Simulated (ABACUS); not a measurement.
**A series of single points on InAs**

System: InAs (P6₃mc, 4 atoms in the cell).
Method: Kohn-Sham DFT of a periodic cell, PBE, PseudoDojo NC SR 0.4.1 PBE standard, no spin polarisation (ABACUS 3.10.1).

The 7 runs differ only in the geometry, by an even scaling of the cell at fixed fractional positions. The structure derives from a Materials Project entry.

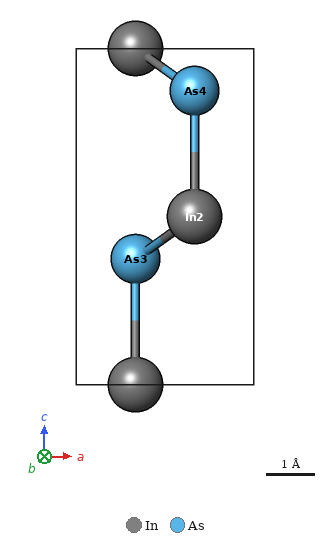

Figure 1. The structure of run 4 (ball-and-stick view of the cell of the calculation, along the b axis; atoms are numbered from 1 in the order of the input).

**Input file of run 4**
```
INPUT_PARAMETERS
suffix              InAs
calculation         scf
basis_type          pw
pseudo_dir          ./
symmetry            1
dft_functional      pbe
ecutwfc             84
pseudo_rcut         10
nspin               1
nbands              34
ks_solver           dav
smearing_method     fd
smearing_sigma      0.00367493
scf_thr             1e-08
scf_nmax            100
mixing_type         broyden
mixing_beta         0.7
cal_force           1
cal_stress          1
kpar                4
```

**File STRU of run 4**
```
ATOMIC_SPECIES
In 114.8180 In.upf
As 74.9216 As.upf

LATTICE_CONSTANT
1.8897261246

LATTICE_VECTORS
4.3113997005 0.0000000000 0.0000000000
-2.1556998503 3.7337816665 0.0000000000
0.0000000000 0.0000000000 7.0887855800

ATOMIC_POSITIONS
Direct

In
0.0
2
0.3333333333 0.6666666667 0.0005881400 1 1 1
0.6666666667 0.3333333333 0.5005881400 1 1 1

As
0.0
2
0.3333333333 0.6666666667 0.3749118600 1 1 1
0.6666666667 0.3333333333 0.8749118600 1 1 1
```

**File KPT of run 4**
```
K_POINTS
0
Gamma
7 7 4 0 0 0
```

Command:
```bash
OMP_NUM_THREADS=1 mpirun -np 4 abacus > log
```

Lattice vectors (Å) and fractional positions of run 4:
```
   4.311400    0.000000    0.000000
  -2.155700    3.733782    0.000000
   0.000000    0.000000    7.088786
In  0.333333  0.666667  0.000588
In  0.666667  0.333333  0.500588
As  0.333333  0.666667  0.374912
As  0.666667  0.333333  0.874912
```

Run 3 differs from it as follows:
```diff
-4.3113997005 0.0000000000 0.0000000000
--2.1556998503 3.7337816665 0.0000000000
-0.0000000000 0.0000000000 7.0887855800
+4.2824632602 0.0000000000 0.0000000000
+-2.1412316301 3.7087219741 0.0000000000
+0.0000000000 0.0000000000 7.0412084043
```

**Results, with one run withheld**

| run | volume per atom (Å³) | free energy per atom, from the lowest run given (meV) | pressure (GPa) |
| --- | --- | --- | --- |
| 1 | 26.817 | 49.04 | 6.11 |
| 2 | 27.387 | 29.98 | 4.60 |
| 3 | 27.958 | ? | ? |
| 4 | 28.529 | 6.72 | 2.01 |
| 5 | 29.099 | 1.51 | 0.92 |
| 6 | 29.670 | 0.00 | −0.06 |
| 7 | 30.240 | 1.79 | −0.94 |

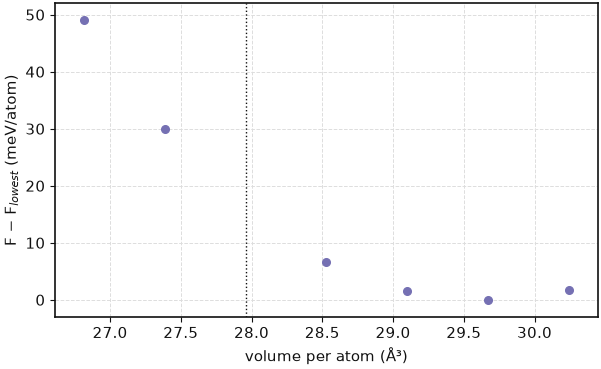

Figure 2. Free energy per atom of the runs given; the dotted line marks run 3.

Fit the runs given and predict run 3.

A cubic polynomial in V^(−2/3) (the Birch–Murnaghan form), fitted to the 6 runs given, misses them by at most 0.01 meV per atom. With x = V^(−2/3) − 0.10698 Å⁻², it reads F = 6.1003 + 4794.8 x + 9.4914e+05 x² + 3.112e+06 x³ (meV per atom). At run 3 it gives 16.04 meV per atom, and the run itself gives 16.05. The slope of the fit gives a pressure −dF/dV of 3.24 GPa there, and the run prints 3.23 GPa. The fit has its minimum at 29.636 Å³ per atom, where V d²F/dV² gives 48.5 GPa. Cell shape and fractional positions are held, so this is the stiffness under even scaling; the relaxed bulk modulus wasn't computed.

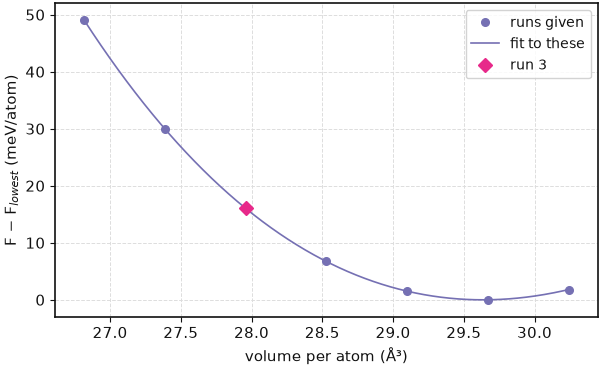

Figure 3. The fit and the withheld run.

**Some lines of the output (run 3)**
```
[...]
                             Volume (A^3) = 111.832
 E_Fermi        0.5510669531         7.4976505416
 E_Fermi        0.5908892137         8.0394601929
 E_Fermi        0.5856851644         7.9686554693
 E_Fermi        0.5889448605         8.0130059109
 E_Fermi        0.5891382595         8.0156372396
 E_Fermi        0.5892591590         8.0172821607
 E_Fermi        0.5892710784         8.0174443328
 E_KS(sigma->0) -690.1406468979      -9389.8452192177
 E_Fermi        0.5892842295         8.0176232622
 final etot is -9389.8458165 eV
 EFERMI = 8.0176232622 eV
 TOTAL-PRESSURE: 32.346617 KBAR
 !FINAL_ETOT_IS -9389.8458165031643148 eV
```

Wall time of the runs with 4 atoms in the input: PBE equation of state (6 runs), 17 to 20 s each on 4 MPI ranks of AMD EPYC 9R45 (Zen 5); PBE single point, 31 s on 4 MPI ranks of Intel Xeon Platinum 8488C (Sapphire Rapids). The times give a sense of scale, and aren't a controlled comparison. The hosts were shared, so the times are rough.
